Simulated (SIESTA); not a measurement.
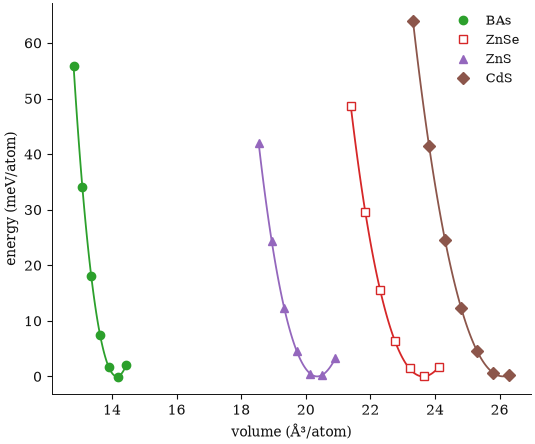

Energy against volume, with one curve for each compound, for BAs, CdS, ZnS and ZnSe (all in space group F-43m (No. 216)).

Settings that differ: BAs: k mesh 10×10×10; ZnSe: k mesh 8×8×8; ZnS: k mesh 9×9×9; CdS: k mesh 8×8×8.

The fitted equilibrium volumes, smallest first, are BAs 14.151, ZnS 20.350, ZnSe 23.634, CdS 26.106 Å³/atom. The fitted bulk moduli, smallest first, are CdS 55.7, ZnSe 57.6, ZnS 70.3, BAs 115.4 GPa.

Computed with SIESTA 5.4.2: DFT in numerical atomic orbitals with pseudopotentials, no spin polarisation; energies at scaled volumes of the given cell, shape and fractions fixed, counted from the fit's minimum, third-order Birch-Murnaghan fit. Level: PBE.

```csv
setting,value
occupations,Fermi–Dirac
smearing width,0.05 eV
potentials,"PseudoDojo 0.4 standard, converted to PSML, two zetas on semicore shells"
```

Keep in mind: mulliken charges mean little with such far-reaching orbitals; short basis over semicore shells (ZnSe, ZnS); valence orbitals made in semicore potential (ZnSe, ZnS).

Timing: 4 timed runs behind this (PBE equation of state; inputs of 2 atoms) needed 2.6 to 9 min of wall time each, on one thread of various Arm Neoverse and Intel Xeon processors. The hosts were shared with other jobs.
